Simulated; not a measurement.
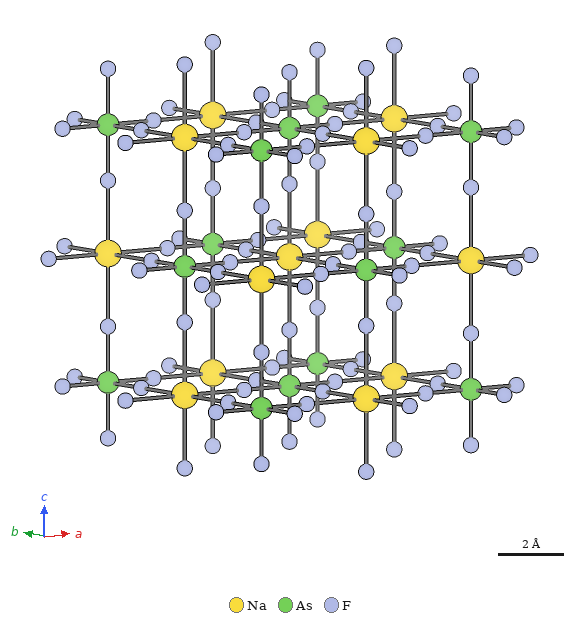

The structure as given in the input (ball-and-stick view of the cell 4 times as large as that of the calculation, set on its symmetry axes, seen at an oblique angle; bonded neighbours outside the cell are drawn too). An atom can appear more than once, as a periodic image.

# NaAsF₆: band-structure calculation (part 1 of 2)

NaAsF₆ (8 atoms in the cell), computed with DFT, HSE06, plane waves, PAW, no spin polarisation (unnamed code).

The structure derives from a Materials Project entry. The geometry comes from this level: r2SCAN. Figures and captions count atoms from 1; the log counts them from 0 in places.

Input
```yaml
crystal:
  lattice:
    - [0.0, 4.0038962098, 4.0038962098]
    - [4.0038962098, 0.0, 4.0038962098]
    - [4.0038962098, 4.0038962098, 0.0]
  atoms:
    - { symbol: Na, position: [0.5, 0.5, 0.5] }
    - { symbol: As, position: [0.0, 0.0, 0.0] }
    - { symbol: F, position: [0.7832116713, 0.7832116713, 0.2167883287] }
    - { symbol: F, position: [0.2167883287, 0.7832116713, 0.2167883287] }
    - { symbol: F, position: [0.7832116713, 0.2167883287, 0.2167883287] }
    - { symbol: F, position: [0.2167883287, 0.2167883287, 0.7832116713] }
    - { symbol: F, position: [0.7832116713, 0.2167883287, 0.7832116713] }
    - { symbol: F, position: [0.2167883287, 0.7832116713, 0.7832116713] }
kpoints:
  mp_grid: { grid: [4, 4, 4] }
  band_path:
    path:
      - [0.0, 0.0, 0.0]
      - [0.5, 0.0, 0.5]
      - [0.625, 0.25, 0.625]
      - [0.375, 0.375, 0.75]
      - [0.5, 0.5, 0.5]
      - [0.5, 0.25, 0.75]
      - [-0.020833, -0.020833, 0.0]
    npoints: 1
hamiltonian:
  xc: hse06
scf:
  occupations: { method: fixed }
  n_extra_bands: 6
output:
  forces: true
  stress: true
  eigenvalues: true
```

Machine: 4 threads of Arm Neoverse V2, 24 GiB of memory available, shared host.

Launch command:
```bash
dft run input.yaml --threads 4 --pin off --max-ram 5529MiB --backend cpu --events-out ev --progress --plain --runs-dir out
```

Log
```
Warning: output.stress: scf.convergence.dr2_threshold = 1e-7 eV (the SCF's general default) is looser than the 8e-10 eV advised for a printed stress (1e-10 eV for each atom of the cell: 8). What an SCF threshold leaves in a stress goes as its square root, and in the free energy as the threshold itself, and one threshold admits the most on a small cell: of the crystals measured, under no hybrid functional and no lock of the moments, on runs that ended without the residual-converged pass, on stresses that held no estimate of that error, the worst erred by over 100 MPa in a component at 1e-7 eV an atom and by under 5 at 1e-10. Set scf.convergence.dr2_threshold to 8e-10 eV or tighter. The threshold is an SCF's pass mark: one that does not reach it within its budget of iterations ends unconverged, or closes short of it on a stop that the run arms, and scf.convergence.dr2_threshold's page says what that costs each kind of run
Warning: output.stress: scf.exx.energy_threshold = 1e-6 eV is looser than the 8e-8 eV advised for a stress under a hybrid functional (1e-8 eV for each atom of the cell: 8). Every SCF of the exchange loop can meet its threshold on dr2 while the loop round them stops early: no threshold on dr2 bounds what that leaves in the stress. Set scf.exx.energy_threshold to 8e-8 eV or tighter. The threshold is the loop's pass mark: a loop that does not reach it within its budget of cycles ends unconverged, and scf.exx.energy_threshold's page has the law
scf.n_extra_bands = 6 over 33 filled bands (N_el = 66.0): the run solves 39 bands
Engine: dft, aarch64-unknown-linux-gnu
Pseudopotentials: kind: paw
Pseudopotential: Na, paw, valence charge 9, recommended cutoff 420 eV (normal), Na.paw
Pseudopotential: As, paw, valence charge 15, recommended cutoff 420 eV (normal), As.paw
Pseudopotential: F, paw, valence charge 7, recommended cutoff 420 eV (normal), F.paw
Functional definition: HSE06
  parameter a = 0.25
  parameter omega = 0.11/bohr
  exchange = pbe_x - a*pbe_x_sr(omega) + a*exact_x_sr(omega)
  correlation = pbe_c
davidson cushion auto → on  (no smearing: the cushion is to keep the highest requested band from converging to the state above it; pin scf.eigensolver.cushion to override)
Crystal: 8 atoms, lattice volume = 128.374 Å³
Basis set: ecut = 420 eV, 2565 PW (Γ), exchange–correlation on 80×80×80 points (8 copies of the dense FFT grid, shifted against one another)
Bands: 39, of which v1, the nominal top of the filled ones, is band 33 counted from 1 (32 counted from 0)
Symmetry: 48 space group operations
Space group: Fm-3m (ITA 225), of the structure as read, at distance tolerance 5.0e-5 Å
k-points: 8 of 64
Non-local potential: Na, projectors of the file, l = 0: 3, l = 1: 2, l = 2: 1
Non-local potential: As, projectors of the file, l = 0: 2, l = 1: 2, l = 2: 3, l = 3: 1
Non-local potential: F, projectors of the file, l = 0: 2, l = 1: 2, l = 2: 1
PAW form: soft (Blöchl's): semilocal exchange-correlation on the pseudo side does not see the compensation charge
PAW frozen core: Na, regenerated for the run's functional, and the local potential with it (the file was generated under x = pbe(κ = 0.804, μ = 0.2195149727645171), c = pbe(β = 0.06672455060314922))
PAW frozen core: As, regenerated for the run's functional, and the local potential with it (the file was generated under x = pbe(κ = 0.804, μ = 0.2195149727645171), c = pbe(β = 0.06672455060314922))
PAW frozen core: F, regenerated for the run's functional, and the local potential with it (the file was generated under x = pbe(κ = 0.804, μ = 0.2195149727645171), c = pbe(β = 0.06672455060314922))
PAW one-centre angular grid: Na, 110 points (default); XC on 96 Gauss nodes
PAW one-centre angular grid: As, 590 points (default); XC on 64 Gauss nodes
PAW one-centre angular grid: F, 110 points (default); XC on 64 Gauss nodes
Initial density: superposition of atomic densities (neutral atoms: chi_scale 0, normalization atom), corrected by the library's trained network
Initial wavefunctions: pseudopotential atomic-orbital guess
Functional: x = pbe(κ = 0.804, μ = 0.2195149727645171), c = pbe(β = 0.06672455060314922), warm-up for x = pbe(κ = 0.804, μ = 0.2195149727645171) + 0.25 (exact − pbe) at short range (hse, ω = 0.20786987370883472 Å⁻¹), c = pbe(β = 0.06672455060314922); HSE06 as pw.x's `hse` composes it (authors' and Libxc's form: `xc: wpbeh`)
SCF iter   1: F=—  HF=-11194.967553 eV  |F-HF|=—  |Δ(HF+E_count)|=         —  Δρ=1.31e-3  dr2=1.68e-3  ethr=1.77e-3  ⟨swp⟩=2.0  Hψ=2123  notcnv=0
preconditioner: auto → none  [insulator: Δε(μ)=5.656 eV  Ē_g=18.984 eV  n_scr=26 (ndim 8)  ℏωp=24.1 eV  f_vac=0.371]
SCF iter   2: F=-11194.968260 eV  HF=-11194.968417 eV  |F-HF|=1.56e-4  |Δ(HF+E_count)|=   8.64e-4  Δρ=8.34e-4  dr2=4.67e-4  ethr=2.55e-6  ⟨swp⟩=4.5  Hψ=1085  notcnv=0  defer=1
SCF 1 stopped early in 2 iterations: F = -11194.968260 eV  dr2 = 4.67e-4
  greatest PAW one-centre occupation: 1.000 electrons in one spin orbital (limit 2), on the As atom at site 1 (counted from 0), in its partial waves of l = 2
Initial density: handed on by an earlier stage of this run
Initial wavefunctions: those handed on with the density
Functional: x = pbe(κ = 0.804, μ = 0.2195149727645171) + 0.25 (exact − pbe) at short range (hse, ω = 0.20786987370883472 Å⁻¹), c = pbe(β = 0.06672455060314922); HSE06 as pw.x's `hse` composes it (authors' and Libxc's form: `xc: wpbeh`)
Exchange kernel: α = 0.2500, screened, ω = 0.2079 Å⁻¹, Wigner–Seitz truncation, v(0) = 1046.2655 eV·Å³, q-mesh 4×4×4, nearest image of the exchange supercell L = 22.65 Å, pair-density grid 24×24×24, without the augmentation charges, whose exchange is taken in its separable form by FFT convolution over the k-point mesh (sized by the pseudopotential files, 32×32×32 at the most), smooth part of the exact exchange by density-matrix convolution
Frozen-core exchange: fock
SCF iter   1: F=—  HF=-11195.341361 eV  |F-HF|=—  |Δ(HF+E_count)|=         —  Δρ=8.59e-3  dr2=7.32e-2  ethr=7.08e-6  ⟨swp⟩=6.8  Hψ=1401  notcnv=0
preconditioner: auto → none  [insulator: Δε(μ)=8.183 eV  Ē_g=22.008 eV  n_scr=26 (ndim 8)  ℏωp=24.1 eV  f_vac=0.372]
SCF iter   2: F=—  HF=-11195.314950 eV  |F-HF|=—  |Δ(HF+E_count)|=   2.64e-2  Δρ=4.57e-3  dr2=8.69e-3  ethr=7.08e-6  ⟨swp⟩=4.0  Hψ=1178  notcnv=0
SCF iter   3: F=—  HF=-11195.333564 eV  |F-HF|=—  |Δ(HF+E_count)|=   1.86e-2  Δρ=2.20e-3  dr2=3.72e-3  ethr=7.08e-6  ⟨swp⟩=4.0  Hψ=879  notcnv=0
iter 4 solved again at ethr=2.28e-7 eV; its pass at ethr=5.46e-6 eV (dr2=1.50e-4 eV) is discarded
SCF iter   4: F=—  HF=-11195.332213 eV  |F-HF|=—  |Δ(HF+E_count)|=   1.35e-3  Δρ=5.53e-4  dr2=1.88e-4  ethr=2.28e-7  ⟨swp⟩=3.0  Hψ=1442  notcnv=0
SCF iter   5: F=—  HF=-11195.332461 eV  |F-HF|=—  |Δ(HF+E_count)|=   2.49e-4  Δρ=2.51e-4  dr2=5.74e-5  ethr=2.22e-7  ⟨swp⟩=4.1  Hψ=792  notcnv=0
SCF iter   6: F=-11195.332438 eV  HF=-11195.332443 eV  |F-HF|=5.29e-6  |Δ(HF+E_count)|=   1.78e-5  Δρ=5.60e-5  dr2=7.16e-6  ethr=8.03e-8  ⟨swp⟩=3.4  Hψ=909  notcnv=0
SCF 2 stopped early in 6 iterations: F = -11195.332438 eV  dr2 = 7.16e-6
  Residual-converged pass: ⟨swp⟩=4.0  Hψ=956  notcnv=0  max |occ|·‖R‖ = 6.6e-6 eV (tolerance 6.7e-6 eV)  dr2=7.18e-6  dr2_onsite=4.26e-7  max |Δocc| = 0.0e0
hybrid outer 1: dexx = +2.330e-2 eV, tail = 2.36e-4 eV
Exchange kernel: α = 0.2500, screened, ω = 0.2079 Å⁻¹, Wigner–Seitz truncation, v(0) = 1046.2655 eV·Å³, q-mesh 4×4×4, nearest image of the exchange supercell L = 22.65 Å, pair-density grid 24×24×24, without the augmentation charges, whose exchange is taken in its separable form by FFT convolution over the k-point mesh (sized by the pseudopotential files, 32×32×32 at the most), smooth part of the exact exchange by density-matrix convolution
Frozen-core exchange: fock
SCF iter   1: F=—  HF=-11195.333204 eV  |F-HF|=—  |Δ(HF+E_count)|=         —  Δρ=6.29e-5  dr2=2.59e-6  ethr=1.79e-6  ⟨swp⟩=3.0  Hψ=709  notcnv=0
preconditioner: auto → none  [insulator: Δε(μ)=8.114 eV  Ē_g=21.911 eV  n_scr=26 (ndim 8)  ℏωp=24.1 eV  f_vac=0.386]
SCF iter   2: F=—  HF=-11195.333206 eV  |F-HF|=—  |Δ(HF+E_count)|=   1.53e-6  Δρ=2.95e-5  dr2=8.29e-7  ethr=3.23e-9  ⟨swp⟩=4.0  Hψ=1117  notcnv=0
SCF iter   3: F=—  HF=-11195.333206 eV  |F-HF|=—  |Δ(HF+E_count)|=   8.14e-7  Δρ=1.19e-5  dr2=1.52e-7  ethr=1.05e-9  ⟨swp⟩=4.2  Hψ=783  notcnv=0  defer=1
SCF iter   4: F=—  HF=-11195.333206 eV  |F-HF|=—  |Δ(HF+E_count)|=   4.12e-8  Δρ=5.01e-6  dr2=1.35e-8  ethr=2.13e-10  ⟨swp⟩=3.2  Hψ=895  notcnv=0
SCF iter   5: F=-11195.333206 eV  HF=-11195.333206 eV  |F-HF|=3.78e-9  |Δ(HF+E_count)|=   1.23e-8  Δρ=2.60e-6  dr2=4.21e-9  ethr=1.78e-11  ⟨swp⟩=4.9  Hψ=759  notcnv=0  defer=1
SCF 3 converged in 5 iterations: F = -11195.333206 eV  dr2 = 4.21e-9
  Residual-converged pass: ⟨swp⟩=3.0  Hψ=841  notcnv=0  max |occ|·‖R‖ = 7.6e-7 eV (tolerance 8.9e-7 eV)  dr2=4.17e-9  dr2_onsite=3.33e-10  max |Δocc| = 0.0e0
hybrid outer 2: dexx = +1.353e-6 eV, tail = 6.25e-8 eV, Δε = 5.84e-3 eV (about 1.94e-4 eV left of the loop's levels), ΔF = 1.75e-2 eV/Å (tail 2.56e-3)
Exchange kernel: α = 0.2500, screened, ω = 0.2079 Å⁻¹, Wigner–Seitz truncation, v(0) = 1046.2655 eV·Å³, q-mesh 4×4×4, nearest image of the exchange supercell L = 22.65 Å, pair-density grid 24×24×24, without the augmentation charges, whose exchange is taken in its separable form by FFT convolution over the k-point mesh (sized by the pseudopotential files, 32×32×32 at the most), smooth part of the exact exchange by density-matrix convolution
Frozen-core exchange: fock
SCF iter   1: F=—  HF=-11195.333207 eV  |F-HF|=—  |Δ(HF+E_count)|=         —  Δρ=2.98e-6  dr2=3.52e-9  ethr=4.73e-10  ⟨swp⟩=4.2  Hψ=723  notcnv=0
preconditioner: auto → none  [insulator: Δε(μ)=8.113 eV  Ē_g=21.910 eV  n_scr=26 (ndim 8)  ℏωp=24.1 eV  f_vac=0.386]
SCF iter   2: F=-11195.333207 eV  HF=-11195.333207 eV  |F-HF|=3.98e-10  |Δ(HF+E_count)|=  8.37e-11  Δρ=9.09e-7  dr2=5.53e-10  ethr=5.26e-12  ⟨swp⟩=4.0  Hψ=1080  notcnv=0
SCF 4 converged in 2 iterations: F = -11195.333207 eV  dr2 = 5.53e-10
  Residual-converged pass: ⟨swp⟩=2.5  Hψ=569  notcnv=0  max |occ|·‖R‖ = 7.3e-7 eV (tolerance 7.8e-7 eV)  dr2=5.52e-10  dr2_onsite=1.62e-10  max |Δocc| = 0.0e0
```

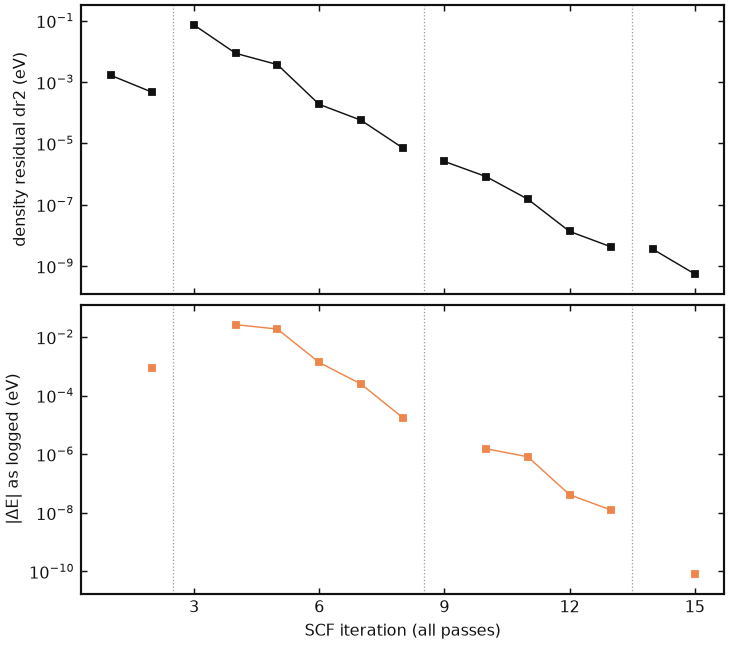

Convergence of the self-consistent field: density residual dr2 and size of the energy change against the SCF iteration. The run starts with a semilocal functional; after that each stretch between dotted lines is one SCF of the hybrid functional between two exact rebuilds of the exchange operator by the outer loop. Early passes are stopped at a loose threshold. The passes take 2, 6, 5 and 2 iterations.

```
hybrid outer 3: dexx = +1.114e-9 eV, tail = 1.47e-9 eV, Δε = 8.42e-5 eV (about 1.96e-5 eV left of the loop's levels), ΔF = 4.00e-4 eV/Å (tail 2.29e-4)
the search or the solves at the SCF's close seem to have found levels that the self-consistency loop had missed (the run counts 1). By its estimate they hold under 1e-12 electrons; where the run keeps them, the occupations were computed again with them
NSCF: frozen V_eff on 7 k-points
hybrid SCF converged: 3 outer / 13 inner (+2 warm-up), last move |dexx| = 1.11e-9 eV, tail = 1.47e-9 eV
Stability not checked: this state was not tested for a lower state beside it, because the functional holds exact exchange (a hybrid, or Hartree-Fock), whose exchange loop this test does not read (fock_operator; see scf.lower_state_search)
Free energy (F): -11195.333207 eV
Frozen-core exchange: fock
Harris-Foulkes:  -11195.333207 eV  (|F-HF|=3.98e-10)
Internal energy: -11195.333207 eV  (E = F + TS)
E sigma→0 (E₀):  -11195.333207 eV
Fermi energy:    -3.472444 eV
```

Cost: the HSE06 single point behind this (8 atoms in its input) took 47 s on 4 threads of Arm Neoverse V2. The machine was shared, so the time is rough. The unnamed code was a development build.
